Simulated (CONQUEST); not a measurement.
**HfO$_{2}$: 7 runs along one coordinate**

System: HfO$_{2}$ (P4₂/nmc, 6 atoms in the cell).
Method: Kohn-Sham DFT of a periodic cell, PBEsol, PseudoDojo NC PBEsol, no spin polarisation (CONQUEST 1.3).

The 7 runs differ only in the geometry, by an even scaling of the cell at fixed fractional positions. The structure derives from a Materials Project entry.

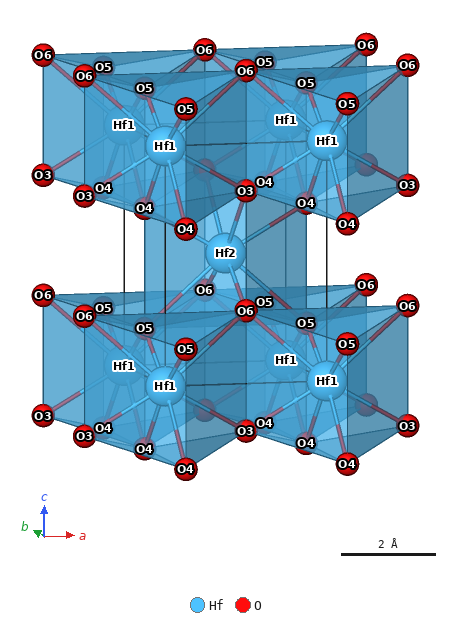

Figure 1. The structure of run 4 (polyhedral view of the cell of the calculation, seen slightly off an axis; polyhedra are completed across the faces of the cell; atoms are numbered from 1 in the order of the input).

## Input of run 4
```
IO.Title HfO2
IO.Coordinates coords.dat
IO.FractionalAtomicCoords T
IO.Iprint 2
IO.Iprint_init 1
General.NumberOfSpecies 2
General.PseudopotentialType hamann
AtomMove.TypeOfRun static
AtomMove.FullStress T
Grid.PointsAlongX 40
Grid.PointsAlongY 40
Grid.PointsAlongZ 60
DM.SolutionMethod diagon
Diag.MPMesh T
Diag.GammaCentred T
Diag.MPMeshX 8
Diag.MPMeshY 8
Diag.MPMeshZ 5
Diag.kT 0.00183747
minE.SCTolerance 1e-6
SC.MaxIters 100
IO.AtomChargeOutput T
%block ChemicalSpeciesLabel
1 178.490 Hf
2 16.000 O
%endblock
```

Command:
```bash
OMP_NUM_THREADS=1 Conquest
```

Lattice vectors (Å) and fractional positions of run 4:
```
   3.558019    0.000000    0.000000
   0.000000    3.558019    0.000000
   0.000000    0.000000    5.171861
Hf  0.000000  0.000000  0.000000
Hf  0.500000  0.500000  0.500000
O   0.500000  0.000000  0.802792
O   0.000000  0.500000  0.697208
O   0.000000  0.500000  0.197208
O   0.500000  0.000000  0.302792
```

Run 6 has the same physical settings and fractional positions; its lattice vectors (Å) are:
```
   3.604841    0.000000    0.000000
   0.000000    3.604841    0.000000
   0.000000    0.000000    5.239920
```

## Results, with one run withheld

```csv
run,volume per atom (Å³),"free energy per atom, from the lowest run given (meV)",pressure (GPa),gap on the mesh (eV)
1,10.257,50.44,21.76,4.70
2,10.476,25.37,15.33,4.63
3,10.694,9.05,8.79,4.57
4,10.912,1.20,3.30,4.50
5,11.130,0.00,−1.58,4.43
6,11.349,?,?,?
7,11.567,16.66,−10.26,4.28
```

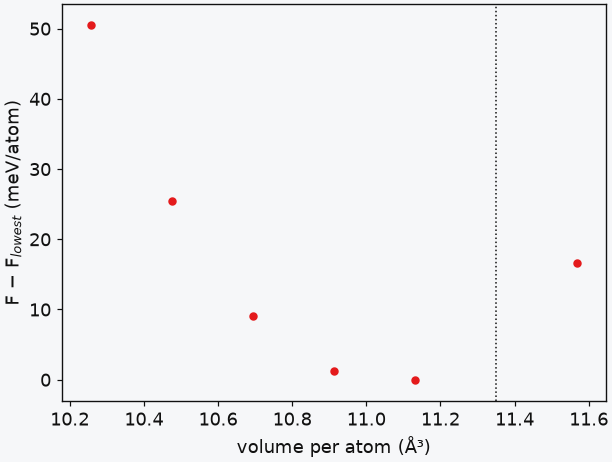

Figure 2. Free energy per atom of the runs given; the dotted line marks run 6.

What should run 6 give?

A cubic polynomial in V^(−2/3) (the Birch–Murnaghan form), fitted to the 6 runs given, misses them by at most 0.14 meV per atom. With x = V^(−2/3) − 0.20435 Å⁻², it reads F = 3.3952 + 2674.4 x + 4.7864e+05 x² + 6.6315e+05 x³ (meV per atom). At run 6 it gives 5.50 meV per atom, and the run itself gives 5.41. The slope of the fit gives a pressure −dF/dV of −6.17 GPa there, and the run prints −6.26 GPa. The two needn't agree exactly: the fit is approximate, and the printed stress is taken on a finite basis. The fit has its minimum at 11.052 Å³ per atom, where V d²F/dV² gives 248 GPa. Cell shape and fractional positions are held, so this is the stiffness under even scaling; the relaxed bulk modulus wasn't computed. The gap on the mesh goes, without turning, from 4.70 eV in run 1 to 4.28 eV in run 7; run 6 has 4.36 eV. These are gaps of this functional on this mesh, which can miss the band edges; they aren't the measured gap.

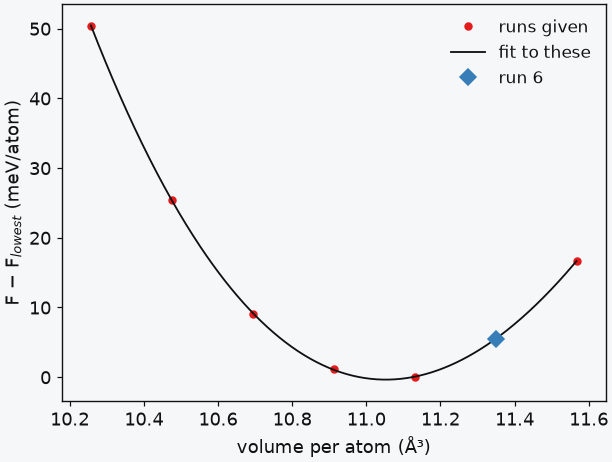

Figure 3. The fit and the withheld run.

## Some lines of the output (run 6)
```
[...]
      Using Fermi-Dirac smearing
          DFT Total Energy                 :      -178.650308957051294 Ha
          DFT Total Energy                 :      -178.930146487823038 Ha
          DFT Total Energy                 :      -179.088225735408571 Ha
          DFT Total Energy                 :      -179.085414091428845 Ha
          DFT Total Energy                 :      -179.088451681601896 Ha
          DFT Total Energy                 :      -179.088501844237840 Ha
          DFT Total Energy                 :      -179.088501988280626 Ha
          DFT Total Energy                 :      -179.088502073493771 Ha
      |* DFT total energy        =      -179.088502073493771 Ha
    force: Average pressure:     -6.26075411 GPa
```

Notes: Spin–orbit coupling is left out, which matters for Hf. With a small basis of atomic orbitals these values can differ much from converged plane-wave results.

Timing: 7 timed runs behind this (PBEsol equation of state) took 1.7 to 2 min of wall time each (median 1.9 min), on one thread of AMD EPYC 9R45 (Zen 5). The hosts were shared, so the times are rough.
